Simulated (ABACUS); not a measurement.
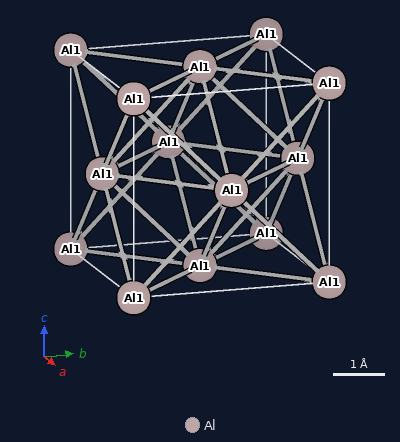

Fig. 1: The input geometry (ball-and-stick view of the cell 4 times as large as that of the calculation, set on its symmetry axes, seen slightly off an axis; atoms are numbered from 1 in the order of the input). Near neighbours in the crystal (not all of them lie inside the picture): Al has 12 Al at 2.86 Å.

## Run report: Al, geometry relaxation (part 1 of 2)

Al (1 atom in the cell), computed with Kohn-Sham DFT of a periodic cell, PBE, SPMS ONCV 1.0 PBE, no spin polarisation (ABACUS 3.10.1).

The structure derives from an entry of the Crystallography Open Database.

**Output**
```
ABACUS v3.10.1

               Atomic-orbital Based Ab-initio Computation at UStc

 ------------------------------------------------------------------------------------

 READING GENERAL INFORMATION
                           global_out_dir = OUT.Al/
                           global_in_card = INPUT
                               pseudo_dir = ./
                              orbital_dir = ./
                                    DSIZE = 4
                                    GSIZE = 1

 READING UNITCELL INFORMATION
                                    ntype = 1
                  lattice constant (Bohr) = 1.88973
              lattice constant (Angstrom) = 1

 READING ATOM TYPE 1
                               atom label = Al
                      L=0, number of zeta = 1
                      L=1, number of zeta = 1
             number of atom for this type = 1

                        TOTAL ATOM NUMBER = 1
DIRECT COORDINATES
    atom                   x                   y                   z     mag                  vx                  vy                  vz
taud_Al1            0.0000000000        0.0000000000        0.0000000000  0.0000        0.0000000000        0.0000000000        0.0000000000

                          Volume (Bohr^3) = 112.041
                             Volume (A^3) = 16.6027

 Lattice vectors: (Cartesian coordinate: in unit of a_0)
                   +0            +2.02481            +2.02481
             +2.02481                  +0            +2.02481
             +2.02481            +2.02481                  +0
 Reciprocal vectors: (Cartesian coordinate: in unit of 2 pi/a_0)
            -0.246937           +0.246937           +0.246937
            +0.246937           -0.246937           +0.246937
            +0.246937           +0.246937           -0.246937
 The esolver type has been set to : ksdft_lcao

                PAO radial cut off (Bohr) = 10

 Read in pseudopotential file is 13_Al_3_1.9_1.9_pbe_n_v1.0.upf
                     pseudopotential type = NC
          exchange-correlation functional = PBE
                 nonlocal core correction = 1
                        valence electrons = 3
                                     lmax = 2
                           number of zeta = 2
                     number of projectors = 6
                           L of projector = 0
                           L of projector = 0
                           L of projector = 1
                           L of projector = 1
                           L of projector = 2
                           L of projector = 2
     initial pseudo atomic orbital number = 4

 SETUP THE ELECTRONS NUMBER
            electron number of element Al = 3
      total electron number of element Al = 3
            AUTOSET number of electrons:  = 3
                           occupied bands = 2
                                   NLOCAL = 4
                                   NBANDS = 4
                                   NBANDS = 4
                                   NLOCAL = 4

 SETUP THE PLANE WAVE BASIS
 energy cutoff for charge/potential (unit:Ry) = 400
            fft grid for charge/potential = [ 36, 36, 36 ]
                        fft grid division = [ 3, 3, 3 ]
        big fft grid for charge/potential = [ 12, 12, 12 ]
                                     nbxx = 432
                                     nrxx = 11664

 SETUP PLANE WAVES FOR CHARGE/POTENTIAL
                    number of plane waves = 15089
                         number of sticks = 805

 PARALLEL PW FOR CHARGE/POTENTIAL
     PROC   COLUMNS(POT)             PW
        1            202           3774
        2            201           3772
        3            201           3771
        4            201           3772
 --------------- sum -------------------
        4            805          15089
                            number of |g| = 198
                                  max |g| = 36.099
                                  min |g| = 0

----------- Double Check Mixing Parameters Begin ------------
mixing_type: broyden
mixing_beta: 0.7
mixing_gg0: 1
mixing_gg0_min: 0.1
mixing_ndim: 8
----------- Double Check Mixing Parameters End ------------

 LATTICE VECTORS: (CARTESIAN COORDINATE: IN UNIT OF A0)
                   +0            +2.02481            +2.02481
             +2.02481                  +0            +2.02481
             +2.02481            +2.02481                  +0
                       right hand lattice = 1
                                   NORM_A = 2.86351
                                   NORM_B = 2.86351
                                   NORM_C = 2.86351
                           ALPHA (DEGREE) = 60
                           BETA  (DEGREE) = 60
                           GAMMA (DEGREE) = 60

 The lattice vectors have been changed (STRU_SIMPLE.cif)

(for optimal symmetric configuration:)
                             BRAVAIS TYPE = 3
                     BRAVAIS LATTICE NAME = 03. Cubic F (face-centered)
                                    ibrav = 3
                                    IBRAV = 3
                                  BRAVAIS = FACE CENTERED CUBIC
                       LATTICE CONSTANT A = 4.04961
Original cell was already a primitive cell.
                        ROTATION MATRICES = 48
              PURE POINT GROUP OPERATIONS = 48
                   SPACE GROUP OPERATIONS = 48
                              POINT GROUP = O_h
               POINT GROUP IN SPACE GROUP = O_h

 SETUP K-POINTS
                                    nspin = 1
                   Input type of k points = Monkhorst-Pack(Gamma)
                                   nkstot = 1000
                       right hand lattice = 1
(for reciprocal lattice: )
                             BRAVAIS TYPE = 2
                     BRAVAIS LATTICE NAME = 02. Cubic I (body-centered)
                                    ibrav = 2
                       right hand lattice = 1
(for k-lattice: )
                             BRAVAIS TYPE = 2
                     BRAVAIS LATTICE NAME = 02. Cubic I (body-centered)
                                    ibrav = 2
                       right hand lattice = 1
                        ROTATION MATRICES = 48
                               nkstot_ibz = 47
K-POINTS REDUCTION ACCORDING TO SYMMETRY
     IBZ    DIRECT_X    DIRECT_Y    DIRECT_Z  WEIGHT  ibz2bz
       1  0.00000000  0.00000000  0.00000000  0.0010       0
       2  0.10000000  0.10000000  0.10000000  0.0080       1
       3  0.20000000  0.20000000  0.20000000  0.0080       2
       4  0.30000000  0.30000000  0.30000000  0.0080       3
       5  0.40000000  0.40000000  0.40000000  0.0080       4
       6  0.50000000  0.50000000  0.50000000  0.0040       5
       7  0.10000000  0.10000000  0.00000000  0.0060      11
       8  0.20000000  0.20000000  0.10000000  0.0240      12
       9  0.30000000  0.30000000  0.20000000  0.0240      13
      10  0.40000000  0.40000000  0.30000000  0.0240      14
      11  0.50000000  0.50000000  0.40000000  0.0240      15
      12  0.50000000  0.40000000  0.40000000  0.0240      16
      13  0.40000000  0.30000000  0.30000000  0.0240      17
      14  0.30000000  0.20000000  0.20000000  0.0240      18
      15  0.10000000  0.10000000  0.20000000  0.0120      19
      16  0.20000000  0.20000000  0.00000000  0.0060      22
      17  0.30000000  0.30000000  0.10000000  0.0240      23
      18  0.40000000  0.40000000  0.20000000  0.0240      24
      19  0.50000000  0.50000000  0.30000000  0.0240      25
      20 -0.40000000  0.40000000  0.40000000  0.0240      26
      21  0.50000000  0.30000000  0.30000000  0.0240      27
      22  0.40000000  0.20000000  0.20000000  0.0120      28
      23  0.30000000  0.30000000  0.00000000  0.0060      33
      24  0.40000000  0.40000000  0.10000000  0.0240      34
      25  0.50000000  0.50000000  0.20000000  0.0240      35
      26 -0.30000000  0.40000000  0.40000000  0.0240      36
      27 -0.40000000  0.30000000  0.30000000  0.0120      37
      28  0.40000000  0.40000000  0.00000000  0.0060      44
      29  0.50000000  0.50000000  0.10000000  0.0240      45
      30 -0.20000000  0.40000000  0.40000000  0.0120      46
[... 17 further k points ...]

                               nkstot now = 47
[... K-POINTS DIRECT COORDINATES: 47 rows ...]

           k-point number in this process = 47
       minimum distributed K point number = 47
[... stars of the k points ...]

[... K-POINTS CARTESIAN COORDINATES: 47 rows ...]

[... K-POINTS DIRECT COORDINATES: 47 rows ...]

 SETUP PLANE WAVES FOR WAVE FUNCTIONS
     energy cutoff for wavefunc (unit:Ry) = 100
              fft grid for wave functions = [ 36, 36, 36 ]
                    number of plane waves = 2685
                         number of sticks = 253

 PARALLEL PW FOR WAVE FUNCTIONS
     PROC   COLUMNS(POT)             PW
        1             63            671
        2             63            671
        3             64            673
        4             63            670
 --------------- sum -------------------
        4            253           2685

 SET NONLOCAL PSEUDOPOTENTIAL PROJECTORS
 max number of nonlocal projetors among all species is 6

 -------------------------------------------
 STEP OF RELAXATION : 1
 -------------------------------------------

 SETUP SEARCHING RADIUS FOR PROGRAM TO SEARCH ADJACENT ATOMS
                  longest orb rcut (Bohr) = 8
   longest nonlocal projector rcut (Bohr) = 1.98
                     search radius (Bohr) = 20
              searching radius is (Bohr)) = 20
         searching radius unit is (Bohr)) = 1.89
                         PeriodicBoundary = 1
                        Radius(unit:lat0) = 10.6
                                   glayer = [ 6, 6, 6 ]
                             glayer_minus = [ 5, 5, 5 ]

Find the coordinate range of the input atom(unit:lat0).
                                  min_tau = [ -20.2, -20.2, -20.2 ]
                                  max_tau = [ 20.2, 20.2, 20.2 ]
                                BoxNumber = [ 11, 11, 11 ]

 SETUP EXTENDED REAL SPACE GRID FOR GRID INTEGRATION
                          real space grid = [ 36, 36, 36 ]
                 big cell numbers in grid = [ 12, 12, 12 ]
             meshcell numbers in big cell = [ 3, 3, 3 ]
                        extended fft grid = [ 22, 22, 22 ]
                dimension of extened grid = [ 57, 57, 57 ]
                            UnitCellTotal = 125
              Atom number in sub-FFT-grid = 1
    Local orbitals number in sub-FFT-grid = 4
                                ParaV.nnr = 996
                                 init_chg = atomic

 LCAO ALGORITHM --------------- ION=   1  ELEC=   1--------------------------------

 Density error is 0.0550869062635
----------------------------------------------------------
     Energy           Rydberg                 eV
----------------------------------------------------------
 E_KohnSham     -4.5839768520        -62.3682046870
 E_Harris       -4.5727765733        -62.2158170776
 E_Fermi        0.6448889014         8.7741636363
----------------------------------------------------------

 LCAO ALGORITHM --------------- ION=   1  ELEC=   2--------------------------------

 Density error is 0.0199887247916
----------------------------------------------------------
     Energy           Rydberg                 eV
----------------------------------------------------------
 E_KohnSham     -4.5839071831        -62.3672567931
 E_Harris       -4.5794258348        -62.3062849216
 E_Fermi        0.6435096433         8.7553978671
----------------------------------------------------------

 LCAO ALGORITHM --------------- ION=   1  ELEC=   3--------------------------------

 Density error is 0.000394135307856
----------------------------------------------------------
     Energy           Rydberg                 eV
----------------------------------------------------------
 E_KohnSham     -4.5839077013        -62.3672638444
 E_Harris       -4.5837629552        -62.3652944723
 E_Fermi        0.6427806897         8.7454799450
```

The command was `OMP_NUM_THREADS=1 mpirun -np 4 abacus > log`.
